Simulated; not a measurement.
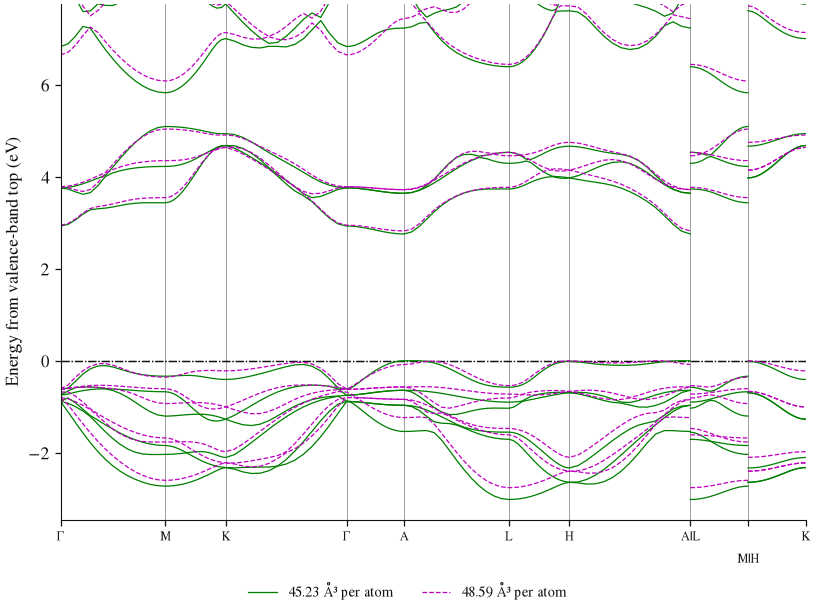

Band structures of PbI₂, space group P-3m1 (No. 164), 3 atoms in the cell, in two conditions, on a common k axis. Each is counted from its own valence-band top. Method: DFT r2SCAN, scalar-relativistic, plane waves, PAW, no spin polarisation.

Question: What does the change do to the gap?

Answer: At 45.23 Å³ per atom the gap along the path is 2.76 eV, direct; at 48.59 Å³ per atom the gap along the path is 2.82 eV, indirect. The change is 0.07 eV from the first to the second.

Spin-orbit coupling is left out, which matters for Pb and I.

Of two timed runs behind this (r2SCAN single point; inputs of 3 atoms), the shorter needed 63 s of wall time and the longer 64 s, on one thread of Arm Neoverse V2. The hosts were shared with other jobs. The program was a development build.
